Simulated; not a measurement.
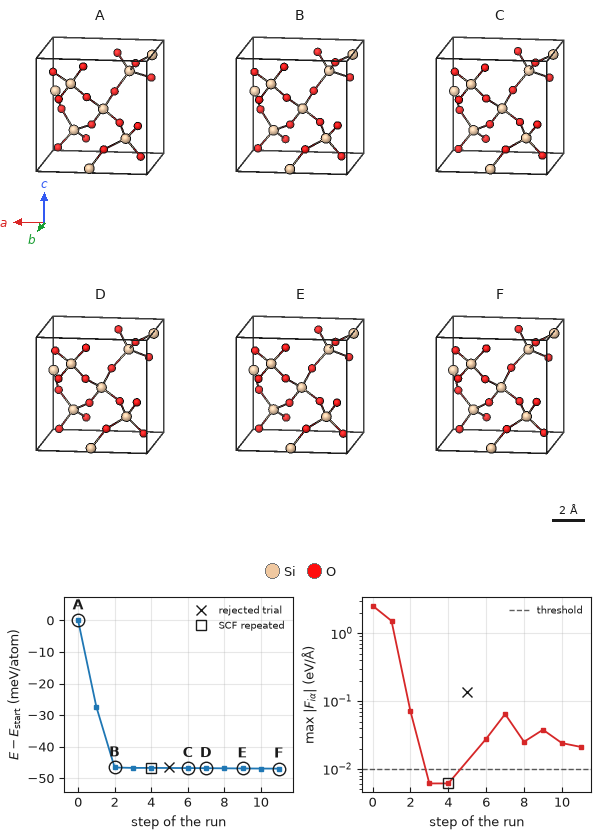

Frames of a relaxation of crystalline SiO2 (set up in P2_12_12_1), marked on the history of the run. The picture is a ball-and-stick view of the cell of the calculation, seen from a free direction.

Case: the database's cell, atoms relaxed.

All numbers below come from an electronic-structure code, DFT r2SCAN, scalar-relativistic, plane waves, PAW. Set-up: plane-wave cutoff 500 eV; k-point mesh 4 × 4 × 4; occupations gaussian; smearing width 0.02 eV; no spin polarisation; atoms relaxed in a fixed cell; force threshold 0.01 eV/Å; at most 40 steps.

Q: Describe the path.

A: The run was cut off at its time limit before the relaxation converged, so the last structure is only a point on the way. Over 9 accepted moves (11 points after the start) the energy falls by 46.9 meV per atom. The largest force component goes from 2.6 to 0.021 eV/Å. The line search rejected the trial step at point 5 of the run, counted from 0. 1 step only repeated the SCF at the same geometry. The forces were under the threshold at step 3 (counted from 0), but the run went on from there. The largest moves, 0.28 Å, are those of O atoms. Largest moves by element: O 0.28 Å, Si 0.13 Å. The cell doesn't change. Among the contacts that change: O–Si 1.704 → 1.609 Å, O–Si 1.555 → 1.608 Å, O–Si 1.660 → 1.609 Å, O–Si 1.571 → 1.613 Å. Among the angles between lasting bonds that change: Si–O–Si 171.9° → 162.2°, Si–O–Si 152.3° → 160.5°, Si–O–Si 151.4° → 148.1°. The space group stays P2_12_12_1 (No. 19). From step 0 to 2: O atoms move most (0.09 Å), energy −46.6 meV per atom. From step 2 to 6: O atoms move most (0.07 Å), energy −0.2 meV per atom. From step 6 to 7: O atoms move most (0.10 Å), energy 0.0 meV per atom. From step 7 to 9: O atoms move most (0.03 Å), energy −0.1 meV per atom. From step 9 to 11: O atoms move most (0.08 Å), energy −0.1 meV per atom.

```tsv
step	E − E(0), meV/atom	largest force component, eV/Å	note
0	0.00	2.5503	
1	-27.38	1.5208	
2	-46.56	0.0710	
3	-46.70	0.0061	
4	-46.70	0.0061	same geometry, SCF repeated
5	-46.57	0.1364	rejected
6	-46.75	0.0278	
7	-46.79	0.0644	
8	-46.83	0.0251	
9	-46.87	0.0378	
10	-46.90	0.0240	
11	-46.93	0.0211
```

Time and hardware: the r2SCAN relaxation behind this (24 atoms in its input) was stopped at its time limit after 11 min of wall time on 4 threads of Arm Neoverse V1, with a peak memory of 2.1 GiB. Launch command: `dft run input.yaml --threads 4 --pin off --max-ram 10240MiB --backend cpu --events-out ev --progress --plain --runs-dir out`. The host was shared with other jobs. The program was a development build.
